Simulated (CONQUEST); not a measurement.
# Energy of C along an even scaling of the cell

System: C (P6₃/mmc, 8 atoms in the cell).
Method: Kohn-Sham DFT of a periodic cell, PBEsol, PseudoDojo NC PBEsol, no spin polarisation (CONQUEST 1.3).

The 7 runs differ only in the geometry, by an even scaling of the cell at fixed fractional positions. The structure derives from an entry of the Crystallography Open Database.

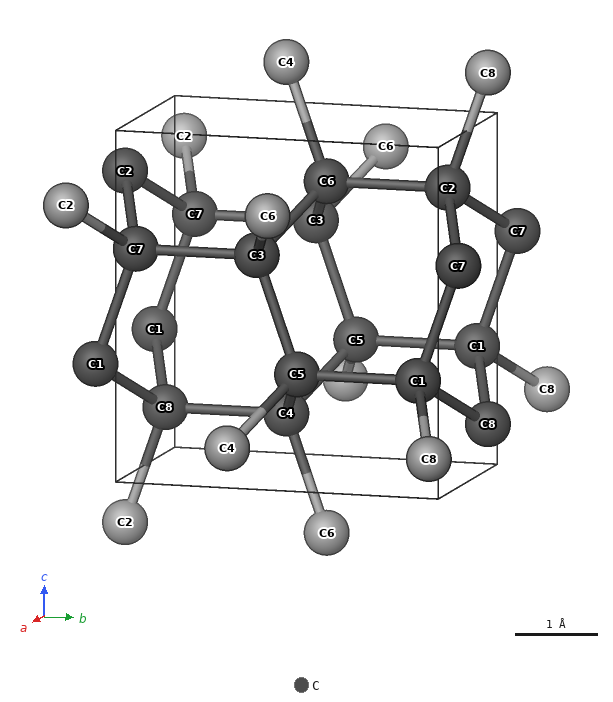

Figure 1. The structure of run 4 (ball-and-stick view of the cell of the calculation, seen slightly off an axis; neighbours outside the cell are drawn fainter; atoms are numbered from 1 in the order of the input).

## Input of run 4
```
IO.Title C
IO.Coordinates coords.dat
IO.FractionalAtomicCoords T
IO.Iprint 2
IO.Iprint_init 1
General.NumberOfSpecies 1
General.PseudopotentialType hamann
AtomMove.TypeOfRun static
AtomMove.FullStress T
Grid.PointsAlongX 24
Grid.PointsAlongY 40
Grid.PointsAlongZ 48
DM.SolutionMethod diagon
Diag.MPMesh T
Diag.GammaCentred T
Diag.MPMeshX 6
Diag.MPMeshY 4
Diag.MPMeshZ 4
Diag.kT 0.00183747
minE.SCTolerance 1e-6
SC.MaxIters 100
IO.AtomChargeOutput T
%block ChemicalSpeciesLabel
1 12.010 C
%endblock
```

Command:
```bash
Conquest
```

Lattice vectors (Å) and fractional positions of run 4:
```
   2.522100    0.000000    0.000000
   0.000000    4.118600    0.000000
   0.000000    0.000000    4.368405
C   0.000000  0.937500  0.333333
C   0.500000  0.937500  0.833333
C   0.000000  0.437500  0.666667
C   0.500000  0.437500  0.166667
C   0.000000  0.562500  0.333333
C   0.500000  0.562500  0.833333
C   0.000000  0.062500  0.666667
C   0.500000  0.062500  0.166667
```

Run 2 has the same physical settings and fractional positions; its lattice vectors (Å) are:
```
   2.488013    0.000000    0.000000
   0.000000    4.062936    0.000000
   0.000000    0.000000    4.309366
```

## Results, with one run withheld

| run | volume per atom (Å³) | free energy per atom, from the lowest run given (meV) | pressure (GPa) | gap on the mesh (eV) |
| --- | --- | --- | --- | --- |
| 1 | 5.332 | 39.64 | 35.15 | 3.04 |
| 2 | 5.445 | ? | ? | ? |
| 3 | 5.559 | 5.77 | 13.14 | 3.18 |
| 4 | 5.672 | 0.00 | 3.53 | 3.24 |
| 5 | 5.786 | 0.58 | −5.12 | 3.30 |
| 6 | 5.899 | 6.92 | −12.87 | 3.35 |
| 7 | 6.012 | 18.62 | −20.21 | 3.41 |

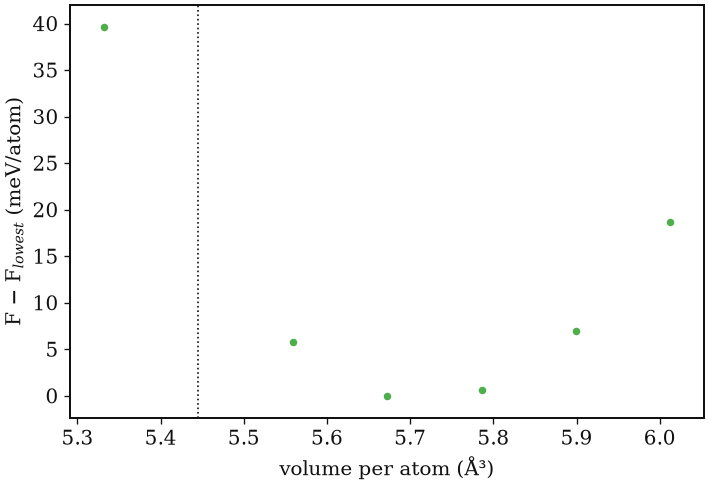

Figure 2. Free energy per atom of the runs given; the dotted line marks run 2.

Estimate the energy of run 2 from the others.

A cubic polynomial in V^(−2/3) (the Birch–Murnaghan form), fitted to the 6 runs given, misses them by at most 0.04 meV per atom. With x = V^(−2/3) − 0.31329 Å⁻², it reads F = −0.48648 + 197.19 x + 1.8077e+05 x² + 9957.8 x³ (meV per atom). At run 2 it gives 18.85 meV per atom, and the run itself gives 18.81. The slope of the fit gives a pressure −dF/dV of 23.74 GPa there, and the run prints 23.90 GPa. The two needn't agree exactly: the fit is approximate, and the printed stress carries an error of its own. The fit has its minimum at 5.718 Å³ per atom, where V d²F/dV² gives 440 GPa. Cell shape and fractional positions are held, so this is the stiffness under even scaling; the relaxed bulk modulus wasn't computed. The gap on the mesh goes, without turning, from 3.04 eV in run 1 to 3.41 eV in run 7; run 2 has 3.11 eV. These are gaps of this functional on this mesh, which can miss the band edges; they aren't the measured gap.

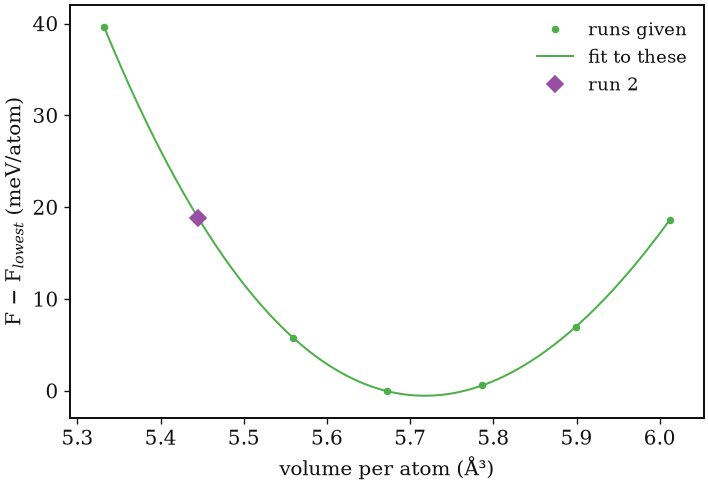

Figure 3. The fit and the withheld run.

## Some lines of the output (run 2)
```
[...]
      Using Fermi-Dirac smearing
          DFT Total Energy                 :       -47.957194129055935 Ha
          DFT Total Energy                 :       -47.976593750092050 Ha
          DFT Total Energy                 :       -47.979406007834015 Ha
          DFT Total Energy                 :       -47.979410235772107 Ha
          DFT Total Energy                 :       -47.979410397967087 Ha
          DFT Total Energy                 :       -47.979410445852437 Ha
          DFT Total Energy                 :       -47.979410447174160 Ha
      |* DFT total energy        =       -47.979410447174160 Ha
    force: Average pressure:     23.89552005 GPa
```

Notes: With a small basis of atomic orbitals these values can differ much from converged plane-wave results.

Run times: 7 timed runs behind this (PBEsol equation of state) needed 1.9 to 2.6 min of wall time each (median 2.2 min), on one thread of Intel Xeon Platinum 8259CL (Skylake/Cascade Lake). The hosts were shared with other jobs.
